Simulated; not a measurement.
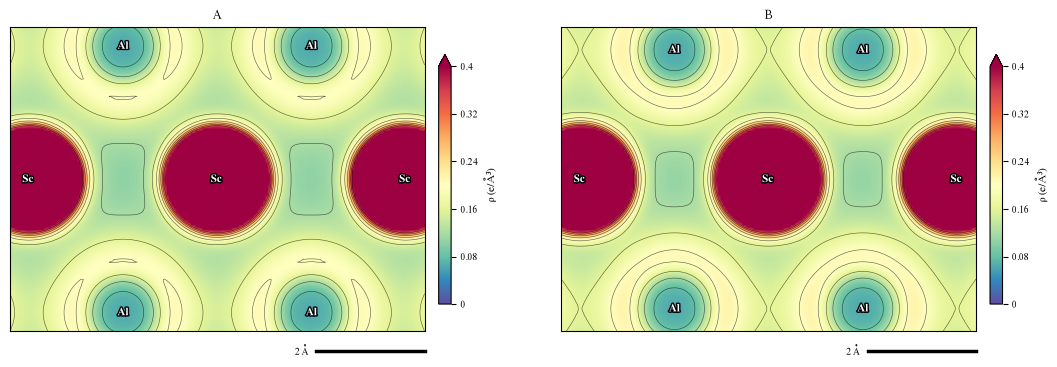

ScAl. The valence pseudo-density of two cells that differ in size and shape, on the (101) plane of each (indices in the axes of the calculation cell), at one length scale and on one colour scale; one has 19.7 and the other 20.9 Å³ an atom.

The calculation used DFT PBE, scalar-relativistic, plane waves, PAW.

Core electrons are frozen (PAW), and the valence fields are smoothed inside the atomic spheres.

Q: Which is the denser cell? Describe the effect of the change.

A: Panel B is the smaller cell, by 6 % in volume. From the larger cell to the smaller, Sc–Al goes from 3.01 to 2.95 Å, and the density at its midpoint from 0.15 to 0.16 e/Å³; the pressure goes from −5 to −1.4 GPa.

Of two timed runs behind this (PBE single point; inputs of 2 atoms), the shorter took 3.6 s of wall time and the longer 6.9 s, on one thread of Intel Xeon at 2.7 GHz. The hosts were shared, so the times are rough. The program was a development build.
